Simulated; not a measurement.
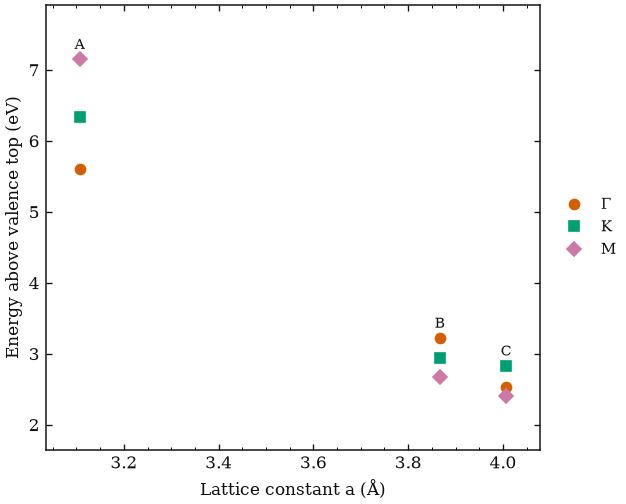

Lowest conduction level at each named k point, counted from the valence-band top at Γ, for three wurtzite crystals against the lattice constant, each in a cell relaxed with r2SCAN. All by the program with HSE06, without spin-orbit coupling, no moments; potentials: built-in PAW set.

### Which letter is which compound? They are AlN, AlP and AlAs.

A is AlN; B is AlP; C is AlAs.

### How does the value at Γ change from N to As?

AlN 5.60, AlP 3.23 and AlAs 2.52 eV: it falls at each step to the heavier element.

### With the valence top at Γ, which of these have their lowest conduction level there too?

AlN (direct among these points); AlP has it at M and AlAs has it at M.

| compound | a (Å) | k mesh | Γ (eV) | K (eV) | M (eV) |
| --- | --- | --- | --- | --- | --- |
| AlN | 3.107 | 6×6×4 | 5.60 | 6.34 | 7.16 |
| AlP | 3.867 | 6×6×4 | 3.23 | 2.94 | 2.67 |
| AlAs | 4.007 | 6×6×4 | 2.52 | 2.83 | 2.41 |

The PAW data sets were made with another functional. AlP and AlAs: the k mesh is thin for exact exchange. The usual form of AlP is zincblende. AlAs: spin-orbit coupling is left out, which matters for As. The usual form of AlAs is zincblende.

Time and hardware: 3 timed runs behind this (HSE06 single point; inputs of 4 atoms) needed 14 s to 2.4 min of wall time each, on 2 threads of AMD EPYC 9R45 (Zen 5) or Arm Neoverse V1 (where recorded). Some hosts were shared, so the times are rough. The program was a development build.
